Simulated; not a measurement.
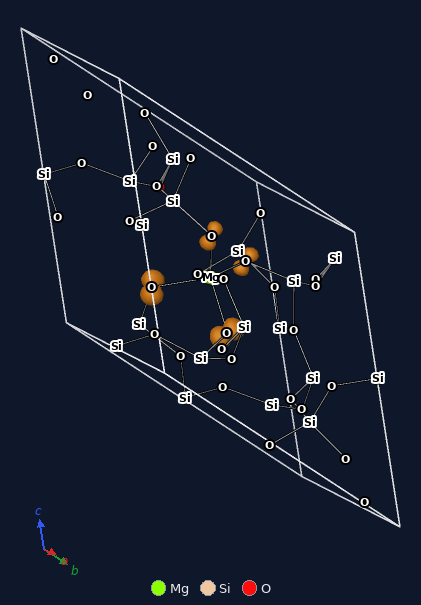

Figure 1: Mg on a silicon site in SiO2 (48-site supercell, charge −1 at the neutral defect's positions). Spin density (up less down): orange surfaces at +0.2, none at −0.2 e/Å³, in the supercell (defect at the centre) seen slightly off an axis.

Host space group P4_32_12; k mesh 2×2×2, Gaussian smearing of 0.05 eV; spin-polarised; the charge is compensated by a uniform background, with no correction for the cell's size. The defect started at one place with small seeded moments; other sites and spin states weren't tried.

Method: DFT PBE, scalar-relativistic, plane waves, PAW.

In a PAW calculation such maps are meaningful between the atoms, not at the nuclei.

> How large is the moment, and where does it sit?

The supercell carries 1.0 μB. The unpaired spin is localised: about 90 % of it stands above the even share that like atoms far from the site hold, and about 85 % lies on the five atoms within 2.0 Å of the site, out of 48. The largest shares are on two O atoms 1.9 Å from the site (55 % together) and two O atoms 1.9 Å from the site (30 % together). Shares are sums over atomic cells sized by the Bader volumes. Semilocal functionals spread out holes in oxides and halides, where they can trap themselves on one or two anions.

Run times: 3.2 min (charged defect) and 5.4 s (perfect supercell), on 4 threads of Arm Neoverse V2 (shared host).
